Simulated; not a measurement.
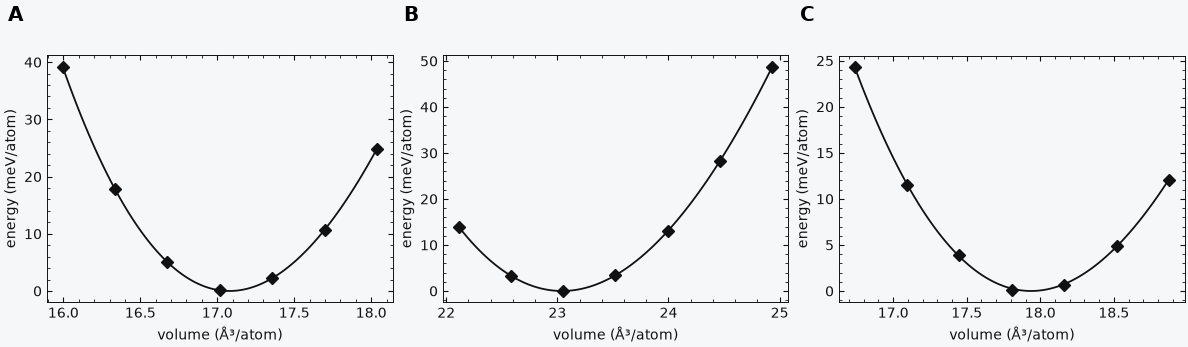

Each panel shows the energy against volume for one of these solids: Ag, P6_3/mmc (No. 194); Hf, Im-3m (No. 229); HfS, P-6m2 (No. 187).

Computed with an electronic-structure code: plane-wave DFT, no spin polarisation; energies at scaled volumes of the given cell, shape and fractions fixed, counted from the fit's minimum, third-order Birch-Murnaghan fit. Level: PBE0.

Q: Match the panels to the solids.

A: A is HfS (energy from 0.11 meV/atom to 39.23 meV/atom, V0 17.08 Å³/atom, B0 163 GPa); B is Hf (energy from 0.02 meV/atom to 48.78 meV/atom, V0 23.04 Å³/atom, B0 113 GPa); C is Ag (energy from 0.15 meV/atom to 24.34 meV/atom, V0 17.94 Å³/atom, B0 86.4 GPa).

For Ag, limits of the calculation: coarse k mesh; shape and atomic fractions are frozen while scaling, which makes layered, chain and framework solids too stiff.

For Hf, limits of the calculation: coarse k mesh.

For HfS, limits of the calculation: coarse k mesh; shape and atomic fractions are frozen while scaling, which makes layered, chain and framework solids too stiff.

Time and hardware: 3 timed runs behind this (PBE0 equation of state) needed 2.4 to 9 min of wall time each, on 2 threads of AMD EPYC 7R43 (Zen 3) or Intel Xeon at 2.5 GHz (Skylake/Cascade Lake). The hosts were shared, so the times are rough. The program was a development build.
